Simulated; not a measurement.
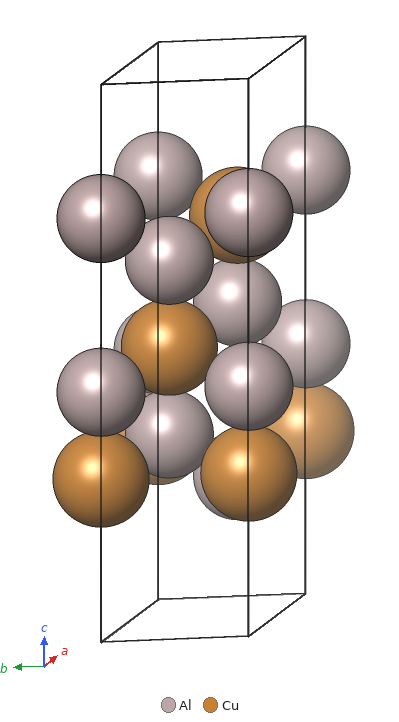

A space-filling rendering, viewed from a general direction. Atoms at the boundary of the simulation cell (the box) are drawn once for each face, edge or corner they touch.

In words:

- The solid is Al2Cu.
- It has 9 atoms to the cell (6 Al, 3 Cu).
- Al takes three kinds of site: two a cell with three Cu in a trigonal pyramidal arrangement; two a cell with four Cu in a tetrahedral arrangement; two a cell with four Cu in a tetrahedral arrangement. Cu takes two kinds of site: two a cell with seven Al; one a cell with eight Al in a cubic arrangement.

The structure was taken from a structure listed in the Materials Project. The crystal was then opened or pressed together across a cut. A calculation with the program used it as input.

Run time: the PBEsol single point behind this (9 atoms in its input) took 55 s on 2 threads of Intel Xeon Platinum 8488C (Sapphire Rapids), with a peak memory of 1.7 GiB. The host was shared with other jobs. The program was a development build.
